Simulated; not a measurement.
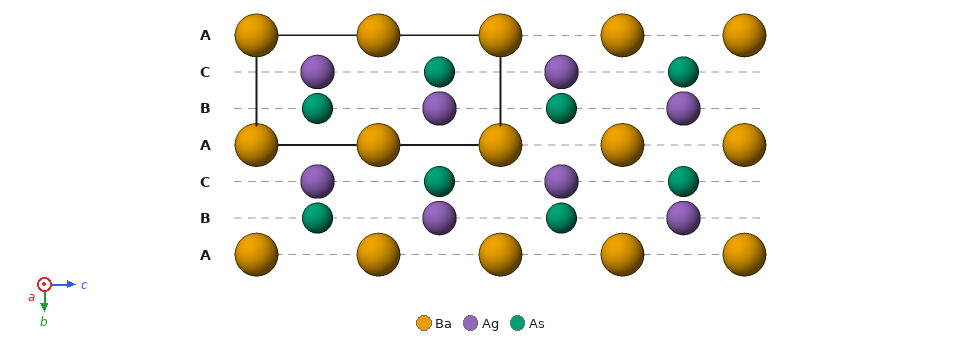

Projection along an edge of the hexagonal mesh, stacking direction c to the right. The dashed lines mark the three columns A (0, 0), B (1/3, 2/3) and C (2/3, 1/3). The sequence starts with the first layer at or above the cell's origin.

BaAgAs. Coordinates: a calculation's input that goes back to an entry of the Crystallography Open Database (an earlier step may have relaxed or displaced it).

### List the layers of one repeat.

Ba(A) – As(B)+Ag(C) – Ba(A) – Ag(B)+As(C) (four layers in 8.90 Å).

### How are the As layers alone stacked?

As layers alone: BC, the hexagonal close-packed type.

### Which positions between or in the As layers do the other atoms fill?

Ba: two octahedral sites; Ag: two in-plane triangular sites (per hexagonal cell).

Run time: the run behind this (6 atoms in its input) needed 3.2 min (wall time) on 2 threads (processor not recorded). The program was a development build.
